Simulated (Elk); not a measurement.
## Run report: CaCd, density-of-states calculation

The run: density-of-states calculation of CaCd (4 atoms in the cell). Method and program: DFT, PBE, all-electron APW+lo, Dirac cores, scalar-relativistic bands, no spin polarisation (Elk 11.2.3 (patched build)).

The structure derives from a Materials Project entry.

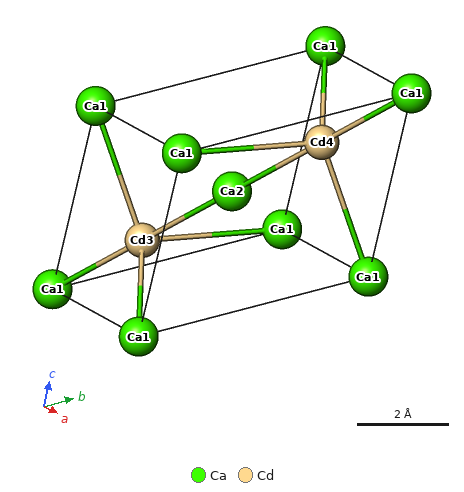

*The input geometry (ball-and-stick view of the cell of the calculation, seen slightly off an axis; atoms are numbered from 1 in the order of the input). An atom can appear more than once, as a periodic image.*

Near neighbours in the periodic cell (some may lie outside the picture): Ca has 8 Cd at 3.30 Å; Cd has 8 Ca at 3.30 Å.

## Input file (elk.in)
```
tasks
  0
  10

xctype
  20

rgkmax
  7.0

gmaxvr
  12.0

lmaxapw
  8

lmaxo
  6

lmaxi
  3

nrmtscf
  1.5

nempty
  10

epspot
  1e-06

epsengy
  1e-05

maxscl
  120

lradstp
  4

swidth
  0.003

sppath
  './'

avec
  0.00000000000 7.19845872331 7.19845872331
  7.19845872331 0.00000000000 7.19845872331
  7.19845872331 7.19845872331 0.00000000000

atoms
  2
  'Ca.in'
  2
  0.000000000000 0.000000000000 0.000000000000   0.000 0.000 0.000
  0.500000000000 0.500000000000 0.500000000000   0.000 0.000 0.000
  'Cd.in'
  2
  0.250000000000 0.250000000000 0.250000000000   0.000 0.000 0.000
  0.750000000000 0.750000000000 0.750000000000   0.000 0.000 0.000

ngridk
  6 6 6

wplot
  150 100 1
  -0.45 0.75
```

Launched with:
```bash
OMP_NUM_THREADS=1 elk
```

## Standard output
```
┌─────────────────────────────────┐
│ Elk code version 11.2.3 started │
└─────────────────────────────────┘

Info(readinput): the functional depends on the density's gradient
 twice the muffin-tin radial points are taken where nrmtscf is not given

┌──────────────────┐
│ Current task : 0 │
└──────────────────┘

┌───────────────────┐
│ Current task : 10 │
└───────────────────┘

Info(writedos):
 Total density of states written to TDOS.OUT

 Partial density of states written to PDOS_Sss_Aaaaa.OUT
 for all species and atoms

 Spin-quantisation axis :    0.000000000       0.000000000       1.000000000

 Eigenvalues of a random matrix symmetrised with the site
 symmetries in the Yₗₘ basis written to ELMIREP.OUT for all
 species and atoms. Degenerate eigenvalues correspond to
 irreducible representations of each site symmetry group

 Interstitial density of states written to IDOS.OUT

 Fermi energy is at zero in plots

 DOS units are states/Hartree/unit cell

┌──────────────────┐
│ Elk code stopped │
└──────────────────┘
```

## INFO.OUT (set-up, first and last loops)
```
┌─────────────────────────┐
│ Elk code version 11.2.3 │
└─────────────────────────┘

All units are atomic (Hartree, Bohr, etc.)

┌─────────────────────────────────────────────────┐
│ Ground-state run starting from atomic densities │
└─────────────────────────────────────────────────┘

Lattice vectors :
   0.000000000       7.198458723       7.198458723
   7.198458723       0.000000000       7.198458723
   7.198458723       7.198458723       0.000000000

Reciprocal lattice vectors :
 -0.4364257370      0.4364257370      0.4364257370
  0.4364257370     -0.4364257370      0.4364257370
  0.4364257370      0.4364257370     -0.4364257370

Unit cell volume      :    746.0167039
Brillouin zone volume :   0.3324995434

Muffin-tin inner radius fraction :   0.1000000000E-01

Nuclei treated as point charges

Species : 1 (Ca)
 parameters loaded from : Ca.in
 name : calcium
 nuclear charge    :   -20.00000000
 electronic charge :    20.00000000
 atomic mass :    73057.72475
 muffin-tin radius :    2.640000000
 number of radial points in muffin-tin :    749
 inner part over the whole radius :   0.9859673168E-02
 number on inner part of muffin-tin    :    533
 approximate nuclear radius :   0.6614485811E-04
 number of mesh points to nuclear radius :    254
 atomic positions (lattice), magnetic fields (Cartesian) :
  1 :   0.00000000  0.00000000  0.00000000    0.00000000  0.00000000  0.00000000
  2 :   0.50000000  0.50000000  0.50000000    0.00000000  0.00000000  0.00000000

Species : 2 (Cd)
 parameters loaded from : Cd.in
 name : cadmium
 nuclear charge    :   -48.00000000
 electronic charge :    48.00000000
 atomic mass :    204912.7176
 muffin-tin radius :    2.860000000
 number of radial points in muffin-tin :    897
 inner part over the whole radius :   0.9613055881E-02
 number on inner part of muffin-tin    :    645
 approximate nuclear radius :   0.8708852602E-04
 number of mesh points to nuclear radius :    333
 atomic positions (lattice), magnetic fields (Cartesian) :
  1 :   0.25000000  0.25000000  0.25000000    0.00000000  0.00000000  0.00000000
  2 :  -0.25000000 -0.25000000 -0.25000000    0.00000000  0.00000000  0.00000000

Total number of atoms per unit cell :    4
Total muffin-tin volume :    350.1275691
 ratio of muffin-tin to unit cell volume :   0.4693293960

Spin treatment :
 spin-unpolarised

Number of Bravais lattice symmetries :   48
Number of crystal symmetries         :   96
Crystal has inversion symmetry
Real symmetric eigensolver will be used

k-point grid :      6     6     6
k-point offset :    0.000000000       0.000000000       0.000000000
k-point set is reduced with full crystal symmetry group
Total number of k-points :       16

Muffin-tin radius times maximum |G+k| :    7.000000000
 using average radius
Maximum |G+k| for APW functions       :    2.545454545
Maximum (1/2)|G+k|²                   :    3.239669421
Maximum |G| for potential and density :    12.00000000
Constant for pseudocharge density :    9
 order of it for each species :   16  16
 order of it for pair densities of each species (exact exchange by exxq0 0: 16) :    9  11
Radial integration step length :    4

G-vector grid sizes :     40    40    40
Number of G-vectors :    22075

Maximum angular momentum used for
 APW functions            :    8
 outer part of muffin-tin :    6
 inner part of muffin-tin :    3

Total nuclear charge    :   -136.0000000
Total core charge       :    80.00000000
Total valence charge    :    56.00000000
Total excess charge     :    0.000000000
Total electronic charge :    136.0000000

Effective Wigner radius, rₛ :    1.094057996

Number of empty states         :     40
Total number of valence states :     69
Total number of core states    :     80

Third-order local-orbitals added for an l without core states : T
Total number of local-orbitals :     70

Exchange-correlation functional :     20     0     0
 Perdew-Burke-Ernzerhof, Phys. Rev. Lett. 77, 3865 (1996)
 gradient requirement :    1
 generalised gradient approximation (GGA)

Smearing type :    3
 Fermi-Dirac
Smearing width :   0.3000000000E-02
Effective electronic temperature (K) :    947.3250744

Mixing type :    3
 Broyden mixing, J. Phys. A: Math. Gen. 17, L317 (1984)

Kohn-Sham potential initialised from atomic data

┌──────────────────────────────┐
│ Self-consistent loop started │
└──────────────────────────────┘

┌─────────────────┐
│ Loop number : 1 │
└─────────────────┘

Energies :
 Fermi                       :     0.75862030228685E-01
 sum of occupied eigenvalues :     -7526.1481135937
 electron kinetic            :      13101.481848113
 core electron kinetic       :      12645.965245546
 Coulomb                     :     -25273.175630877
 Coulomb potential           :     -20134.914468229
 nuclear-nuclear             :     -1279.6863608473
 electron-nuclear            :     -27882.104128316
 Hartree                     :      3888.6148582863
 Madelung                    :     -15205.718396762
 xc potential                :     -492.71549347743
 exchange                    :     -374.74213138297
 correlation                 :     -6.7797196614119
 electron entropic           :    -0.24812667337170E-02
 total energy                :     -12553.218115075

Charges :
 core                        :    80.00000000
 valence                     :    56.00000000
 interstitial                :    5.040314766
 muffin-tins (core leakage)
  species : 1 (Ca)
   atom 1                    :    18.46990255     ( -0.7652280214E-06)
   atom 2                    :    18.46990255     ( -0.7652280214E-06)
  species : 2 (Cd)
   atom 1                    :    47.00994006     (  0.6275050586E-04)
   atom 2                    :    47.00994006     (  0.6275050586E-04)
 total in muffin-tins        :    130.9596852
 total calculated charge     :    136.0000691
 total charge                :    136.0000000
 error                       :   0.6914665920E-04

┌─────────────────┐
│ Loop number : 2 │
└─────────────────┘

Energies :
 Fermi                       :     0.76510492992039E-01
 sum of occupied eigenvalues :     -7526.1828739152
 electron kinetic            :      13101.383362612
 core electron kinetic       :      12645.802609697
 Coulomb                     :     -25273.317964519
 Coulomb potential           :     -20134.756271468
 nuclear-nuclear             :     -1279.6863608473
 electron-nuclear            :     -27882.544080748
 Hartree                     :      3888.9124770758
 Madelung                    :     -15205.939828785
 xc potential                :     -492.80996505909
 exchange                    :     -374.75172920052
 correlation                 :     -6.7798327886613
 electron entropic           :    -0.24796135924227E-02
 total energy                :     -12553.468643510

Charges :
 core                        :    80.00000000
 valence                     :    56.00000000
 interstitial                :    5.036538516
 muffin-tins (core leakage)
  species : 1 (Ca)
   atom 1                    :    18.46828288     ( -0.7652275205E-06)
   atom 2                    :    18.46828288     ( -0.7652275205E-06)
  species : 2 (Cd)
   atom 1                    :    47.01344787     (  0.6264644227E-04)
   atom 2                    :    47.01344787     (  0.6264644227E-04)
 total in muffin-tins        :    130.9634615
 total calculated charge     :    136.0000666
 total charge                :    136.0000000
 error                       :   0.6660108272E-04

RMS change in Kohn-Sham potential (target) :   0.2388538115     (  0.1000000000E-05)
Absolute change in total energy (target)   :   0.2505284348     (  0.1000000000E-04)

[... loops left out ...]

┌──────────────────┐
│ Loop number : 16 │
└──────────────────┘

Energies :
 Fermi                       :     0.15135037073040
 sum of occupied eigenvalues :     -7519.8951985297
 electron kinetic            :      13105.679706721
 core electron kinetic       :      12645.282303464
 Coulomb                     :     -25276.728254557
 Coulomb potential           :     -20128.139760202
 nuclear-nuclear             :     -1279.6863608473
 electron-nuclear            :     -27895.873846050
 Hartree                     :      3898.8319523399
 Madelung                    :     -15212.658374456
 xc potential                :     -497.43514504865
 exchange                    :     -375.05123270175
 correlation                 :     -6.7824657241551
 electron entropic           :    -0.24412805144994E-02
 total energy                :     -12552.884687543

Charges :
 core                        :    80.00000000
 valence                     :    56.00000000
 interstitial                :    4.862011835
 muffin-tins (core leakage)
  species : 1 (Ca)
   atom 1                    :    18.40527695     ( -0.7652070675E-06)
   atom 2                    :    18.40527695     ( -0.7652070675E-06)
  species : 2 (Cd)
   atom 1                    :    47.16371714     (  0.5894624142E-04)
   atom 2                    :    47.16371714     (  0.5894624142E-04)
 total in muffin-tins        :    131.1379882
 total calculated charge     :    135.9997551
 total charge                :    136.0000000
 error                       :   0.2448725546E-03

RMS change in Kohn-Sham potential (target) :   0.9166243975E-08 (  0.1000000000E-05)
Absolute change in total energy (target)   :   0.8702427294E-06 (  0.1000000000E-04)

Convergence targets achieved

┌──────────────────┐
│ Loop number : 17 │
└──────────────────┘

Energies :
 Fermi                       :     0.15135037161368
 sum of occupied eigenvalues :     -7519.8951983894
 electron kinetic            :      13105.679706635
 core electron kinetic       :      12645.282303242
 Coulomb                     :     -25276.728254481
 Coulomb potential           :     -20128.139760038
 nuclear-nuclear             :     -1279.6863608473
 electron-nuclear            :     -27895.873846051
 Hartree                     :      3898.8319524173
 Madelung                    :     -15212.658374462
 xc potential                :     -497.43514498723
 exchange                    :     -375.05123270966
 correlation                 :     -6.7824657244248
 electron entropic           :    -0.24412805185150E-02
 total energy                :     -12552.884687560

Charges :
 core                        :    80.00000000
 valence                     :    56.00000000
 interstitial                :    4.862011831
 muffin-tins (core leakage)
  species : 1 (Ca)
   atom 1                    :    18.40527695     ( -0.7652075293E-06)
   atom 2                    :    18.40527695     ( -0.7652075293E-06)
  species : 2 (Cd)
   atom 1                    :    47.16371713     (  0.5894624384E-04)
   atom 2                    :    47.16371713     (  0.5894624384E-04)
 total in muffin-tins        :    131.1379882
 total calculated charge     :    135.9997551
 total charge                :    136.0000000
 error                       :   0.2448725688E-03

┌──────────────────────────────┐
│ Self-consistent loop stopped │
└──────────────────────────────┘

Wrote STATE.OUT
```

## File EVALCORE.OUT
```
Species :    1 (Ca), atom :    1
 n =  1, l =  0, k =  1 :   -144.7535401
 n =  2, l =  0, k =  1 :   -14.85365344
 n =  2, l =  1, k =  1 :   -12.01812799
 n =  2, l =  1, k =  2 :   -11.88260251

Species :    1 (Ca), atom :    2
 n =  1, l =  0, k =  1 :   -144.7535401
 n =  2, l =  0, k =  1 :   -14.85365344
 n =  2, l =  1, k =  1 :   -12.01812799
 n =  2, l =  1, k =  2 :   -11.88260251

Species :    2 (Cd), atom :    1
 n =  1, l =  0, k =  1 :   -973.9604167
 n =  2, l =  0, k =  1 :   -144.3356571
 n =  2, l =  1, k =  1 :   -134.3476210
 n =  2, l =  1, k =  2 :   -127.2743937
 n =  3, l =  0, k =  1 :   -26.68697413
 n =  3, l =  1, k =  1 :   -22.68504145
 n =  3, l =  1, k =  2 :   -21.42171051
 n =  3, l =  2, k =  2 :   -14.34232296
 n =  3, l =  2, k =  3 :   -14.08559010
 n =  4, l =  0, k =  1 :   -3.620839588

Species :    2 (Cd), atom :    2
 n =  1, l =  0, k =  1 :   -973.9604167
 n =  2, l =  0, k =  1 :   -144.3356571
 n =  2, l =  1, k =  1 :   -134.3476210
 n =  2, l =  1, k =  2 :   -127.2743937
 n =  3, l =  0, k =  1 :   -26.68697413
 n =  3, l =  1, k =  1 :   -22.68504145
 n =  3, l =  1, k =  2 :   -21.42171051
 n =  3, l =  2, k =  2 :   -14.34232296
 n =  3, l =  2, k =  3 :   -14.08559010
 n =  4, l =  0, k =  1 :   -3.620839588
```

## File LINENGY.OUT
```
Species : 1 (Ca), atom : 1
 APW functions :
  l = 0, energy derivative = 0 :   0.1500000000
  l = 1, energy derivative = 0 :   0.1500000000
  l = 2, energy derivative = 0 :   0.1500000000
  l = 3, energy derivative = 0 :   0.1500000000
  l = 4, energy derivative = 0 :   0.1500000000
  l = 5, energy derivative = 0 :   0.1500000000
  l = 6, energy derivative = 0 :   0.1500000000
  l = 7, energy derivative = 0 :   0.1500000000
  l = 8, energy derivative = 0 :   0.1500000000
 local-orbital functions :
  l.o. = 1, l = 0, energy derivative = 0 :   0.1500000000
  l.o. = 1, l = 0, energy derivative = 1 :   0.1500000000
  l.o. = 2, l = 1, energy derivative = 0 :   0.1500000000
  l.o. = 2, l = 1, energy derivative = 1 :   0.1500000000
  l.o. = 3, l = 0, energy derivative = 0 :   0.1500000000
  l.o. = 3, l = 0, energy derivative = 0 :   -1.366660808
  l.o. = 4, l = 1, energy derivative = 0 :   0.1500000000
  l.o. = 4, l = 1, energy derivative = 0 :  -0.6636695510
  l.o. = 5, l = 2, energy derivative = 0 :   0.3000000000
  l.o. = 5, l = 2, energy derivative = 1 :   0.3000000000
  l.o. = 6, l = 2, energy derivative = 0 :   0.3000000000
  l.o. = 6, l = 2, energy derivative = 1 :   0.3000000000
  l.o. = 6, l = 2, energy derivative = 2 :   0.3000000000

Species : 1 (Ca), atom : 2
 APW functions :
  l = 0, energy derivative = 0 :   0.1500000000
  l = 1, energy derivative = 0 :   0.1500000000
  l = 2, energy derivative = 0 :   0.1500000000
  l = 3, energy derivative = 0 :   0.1500000000
  l = 4, energy derivative = 0 :   0.1500000000
  l = 5, energy derivative = 0 :   0.1500000000
  l = 6, energy derivative = 0 :   0.1500000000
  l = 7, energy derivative = 0 :   0.1500000000
  l = 8, energy derivative = 0 :   0.1500000000
 local-orbital functions :
  l.o. = 1, l = 0, energy derivative = 0 :   0.1500000000
  l.o. = 1, l = 0, energy derivative = 1 :   0.1500000000
  l.o. = 2, l = 1, energy derivative = 0 :   0.1500000000
  l.o. = 2, l = 1, energy derivative = 1 :   0.1500000000
  l.o. = 3, l = 0, energy derivative = 0 :   0.1500000000
  l.o. = 3, l = 0, energy derivative = 0 :   -1.366660808
  l.o. = 4, l = 1, energy derivative = 0 :   0.1500000000
  l.o. = 4, l = 1, energy derivative = 0 :  -0.6636695510
  l.o. = 5, l = 2, energy derivative = 0 :   0.3000000000
  l.o. = 5, l = 2, energy derivative = 1 :   0.3000000000
  l.o. = 6, l = 2, energy derivative = 0 :   0.3000000000
  l.o. = 6, l = 2, energy derivative = 1 :   0.3000000000
  l.o. = 6, l = 2, energy derivative = 2 :   0.3000000000

Species : 2 (Cd), atom : 1
 APW functions :
  l = 0, energy derivative = 0 :   0.1500000000
  l = 1, energy derivative = 0 :   0.1500000000
  l = 2, energy derivative = 0 :   0.1500000000
  l = 3, energy derivative = 0 :   0.1500000000
  l = 4, energy derivative = 0 :   0.1500000000
  l = 5, energy derivative = 0 :   0.1500000000
  l = 6, energy derivative = 0 :   0.1500000000
  l = 7, energy derivative = 0 :   0.1500000000
  l = 8, energy derivative = 0 :   0.1500000000
 local-orbital functions :
  l.o. = 1, l = 0, energy derivative = 0 :   0.1500000000
  l.o. = 1, l = 0, energy derivative = 1 :   0.1500000000
  l.o. = 2, l = 1, energy derivative = 0 :   0.1500000000
  l.o. = 2, l = 1, energy derivative = 1 :   0.1500000000
  l.o. = 3, l = 2, energy derivative = 0 :   0.1500000000
  l.o. = 3, l = 2, energy derivative = 1 :   0.1500000000
  l.o. = 4, l = 1, energy derivative = 0 :   0.1500000000
  l.o. = 4, l = 1, energy derivative = 0 :   -2.188688201
  l.o. = 5, l = 2, energy derivative = 0 :   0.1500000000
  l.o. = 5, l = 2, energy derivative = 0 :  -0.1537465993

Species : 2 (Cd), atom : 2
 APW functions :
  l = 0, energy derivative = 0 :   0.1500000000
  l = 1, energy derivative = 0 :   0.1500000000
  l = 2, energy derivative = 0 :   0.1500000000
  l = 3, energy derivative = 0 :   0.1500000000
  l = 4, energy derivative = 0 :   0.1500000000
  l = 5, energy derivative = 0 :   0.1500000000
  l = 6, energy derivative = 0 :   0.1500000000
  l = 7, energy derivative = 0 :   0.1500000000
  l = 8, energy derivative = 0 :   0.1500000000
 local-orbital functions :
  l.o. = 1, l = 0, energy derivative = 0 :   0.1500000000
  l.o. = 1, l = 0, energy derivative = 1 :   0.1500000000
  l.o. = 2, l = 1, energy derivative = 0 :   0.1500000000
  l.o. = 2, l = 1, energy derivative = 1 :   0.1500000000
  l.o. = 3, l = 2, energy derivative = 0 :   0.1500000000
  l.o. = 3, l = 2, energy derivative = 1 :   0.1500000000
  l.o. = 4, l = 1, energy derivative = 0 :   0.1500000000
  l.o. = 4, l = 1, energy derivative = 0 :   -2.188688201
  l.o. = 5, l = 2, energy derivative = 0 :   0.1500000000
  l.o. = 5, l = 2, energy derivative = 0 :  -0.1537465993
```

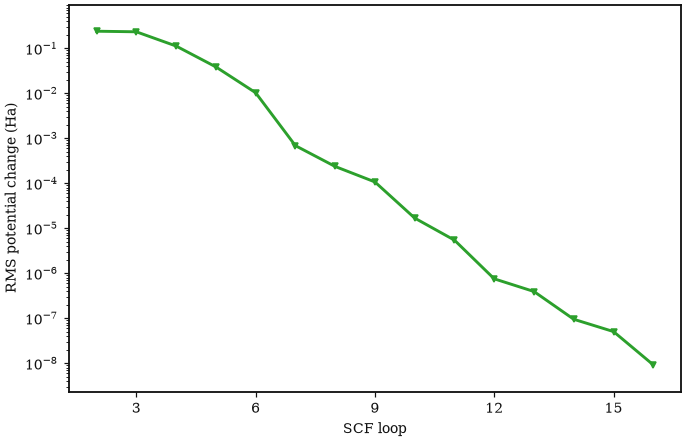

*Convergence of the self-consistent field: RMS potential change against the SCF loop.*

The residual falls at every step.

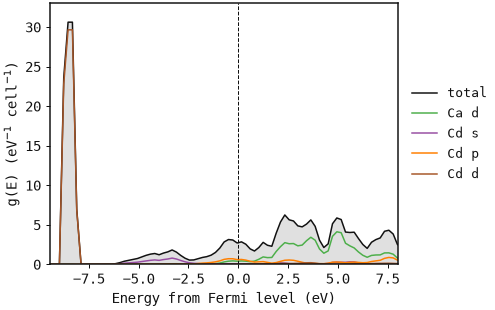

*Density of states (resolved by atom and angular momentum inside the muffin-tin spheres), with energies from the Fermi level.*

## Key numbers

```json
{"quantity": "outcome", "value": "converged"}
{"quantity": "space group (tolerance 0.01 Å)", "value": "Pm-3m (221)"}
{"quantity": "total energy", "value": "−12552.884688 hartree"}
{"quantity": "Fermi energy", "value": "0.151350 hartree"}
{"quantity": "hardware", "value": "1 thread of Arm Neoverse V1, 24 GiB of memory available, shared host"}
{"quantity": "wall time", "value": "30 s"}
{"quantity": "peak memory", "value": "0.08 GiB"}
```
